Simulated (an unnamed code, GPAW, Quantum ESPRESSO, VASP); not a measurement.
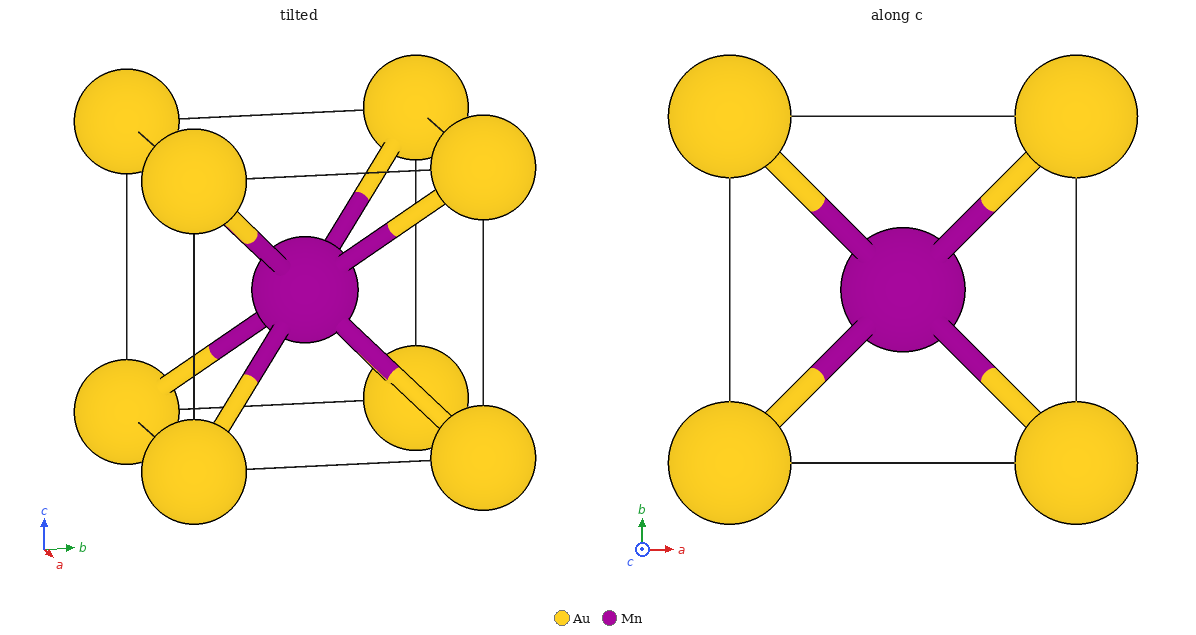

MnAu, caesium chloride (CsCl, B2) type, space group Pm-3m (No. 221), a = 3.208 Å, b = 3.208 Å, c = 3.208 Å, α = 90.00°, β = 90.00°, γ = 90.00° (16.50 Å³/atom). The image is a ball-and-stick drawing of a crystal, viewed slightly off an axis and along the c axis. Atoms at the boundary of the conventional unit cell (the box) are drawn once for each face, edge or corner they touch. The cell is a structure listed in the Materials Project. It needn't be the stable form of this composition.

The cell was scaled uniformly, at fixed shape and fractional positions, in five programs or potential sets. Alike in all runs: functional PBE; k mesh 8 × 8 × 8 on the run's cell of 2 atoms; occupations fermi-dirac, width 0.05 eV; collinear spin, ferromagnetic start; no spin-orbit coupling.

Energies from GPAW (PAW data 1.2.1):

| volume (Å³/atom) | E − E(lowest point) (meV/atom) |
| --- | --- |
| 15.513 | 32.05 |
| 15.843 | 15.28 |
| 16.173 | 4.92 |
| 16.503 | 0.04 |
| 16.834 | 0.00 |
| 17.164 | 4.17 |
| 17.494 | 12.09 |

Fit a third-order Birch-Murnaghan equation of state to these points.

Answer. V0 = 16.67 Å³/atom (a0 = 3.218 Å), B0 = 111 GPa and B0′ = 5.8. V0 lies 1.0 % above the volume of the cell as given.

The same fit in all programs:

| program | V0 (Å³/atom) | a0 (Å) | B0 (GPa) | B0′ |
| --- | --- | --- | --- | --- |
| GPAW (PAW data 1.2.1) | 16.67 | 3.218 | 111 | 5.8 |
| Quantum ESPRESSO (SSSP 1.3 efficiency) | 16.57 | 3.212 | 108 | 4.6 |
| VASP (PBE potentials, release 64 Au, Mn_pv) | ? | ? | ? | ? |
| unnamed-code LAPW (all-electron) | 16.59 | 3.213 | 107 | 5.0 |
| unnamed code (unnamed-code PAW soft_1) | 16.59 | 3.213 | 107 | 5.0 |

What does VASP (PBE potentials, release 64 Au, Mn_pv) give?

Answer. V0 = 16.60 Å³/atom, a0 = 3.214 Å, B0 = 107 GPa and B0′ = 4.7. The other rows span 16.57 to 16.67 Å³/atom and 107 to 111 GPa.

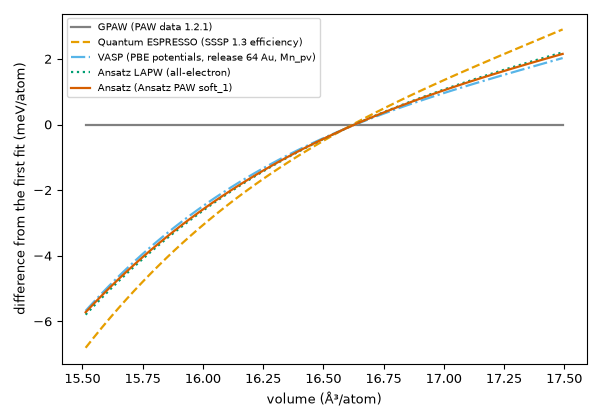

Each fitted curve, counted from its own minimum, less that of GPAW (PAW data 1.2.1). With one functional throughout, the spread comes from potentials, basis sets and numerical settings; B0′ is uncertain by a few tenths over so narrow a range. That of GPAW (PAW data 1.2.1) lies further off, for reasons not traced. Each run keeps the magnetic state that it reached from a ferromagnetic start.

Caveat: a cell with one magnetic atom can't hold antiferromagnetic order, which such compounds often take.

Wall times with 2 atoms in the input: PBE equation of state in the unnamed code (2 runs), 22 s to 4.9 min each on 1 to 2 threads. They ran on various AMD EPYC and Intel Xeon processors. The hosts were shared, so the times are rough. The unnamed code was a development build. Quantum ESPRESSO was version 7.5.
